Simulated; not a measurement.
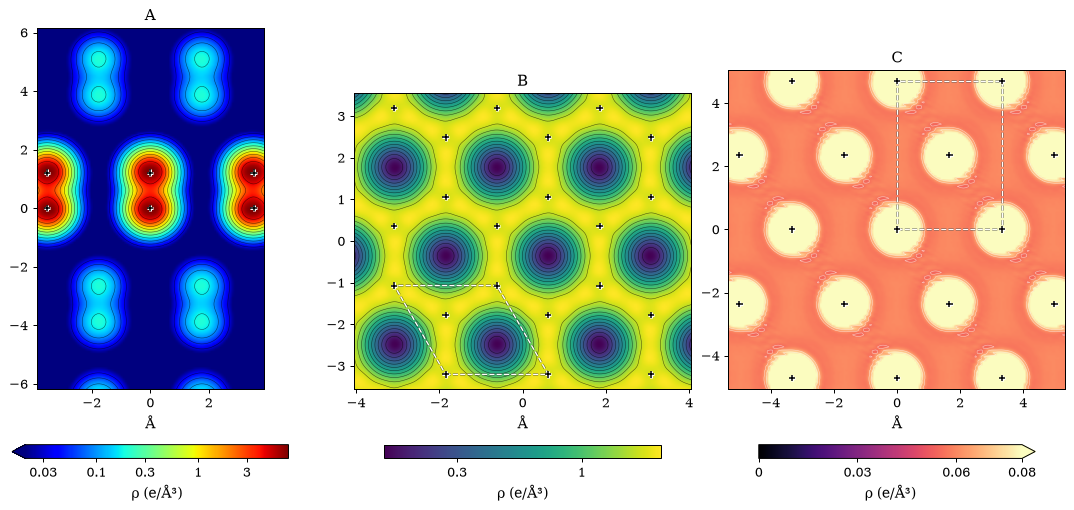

The valence charge density (pseudo) of 3 systems, each on a plane through atoms (crosses mark nuclei in the plane).

Method: DFT PBE+D3(BJ), scalar-relativistic, plane waves, PAW.

System 1: C, the (001) plane of the conventional cell. Space group R-3m.

System 2: O, the (100) plane of the conventional cell. Space group R-3m; a cell that goes back to a database of computed crystals (as listed there, or changed since), not necessarily the ambient phase; spin-polarised.

```xyz
6
Lattice="3.5274 0.0000 0.0000 -1.7637 3.0548 0.0000 0.0000 0.0000 11.6456" Properties=species:S:1:pos:R:3 pbc="T T T"
O     1.7637    1.0183    3.2726
O     0.0000    2.0366    7.1545
O     0.0000    0.0000   11.0363
O     0.0000    0.0000    0.6093
O     1.7637    1.0183    4.4911
O     0.0000    2.0366    8.3729
```

System 3: Li, the (011̄) plane of the conventional cell. Space group Im-3m; computed without spin polarisation.

```xyz
2
Lattice="3.3255 0.0000 0.0000 0.0000 3.3255 0.0000 0.0000 0.0000 3.3255" Properties=species:S:1:pos:R:3 pbc="T T T"
Li    0.0000    0.0000    0.0000
Li    1.6627    1.6627    1.6627
```

Which map belongs to which system?

Answer. Panel A is system 2, O: the plane holds O. O–O (1.22 Å): ρ is about 3.6 e/Å³ halfway. Panel B is system 1, C: the plane holds C. C–C (1.42 Å): the density is about 2 e/Å³ at the midpoint. Panel C is system 3, Li: the plane holds Li. Li–Li (2.88 Å): ρ is about 0.06 e/Å³ halfway.

Wall-clock times: PBE+D3(BJ) cell relaxation (2 runs), 5.6 to 9.5 s each; PBE+D3(BJ) single point (2 atoms), 31 s. They ran on one thread of Arm Neoverse V2 or Intel Xeon Platinum 8488C (Sapphire Rapids), where recorded. Launch command: `dft run input.yaml --threads 1 --pin off --max-ram 2560MiB --backend cpu --events-out ev --progress --plain --runs-dir out`. This isn't a like-for-like benchmark. Some hosts were shared, and the program was a development build.
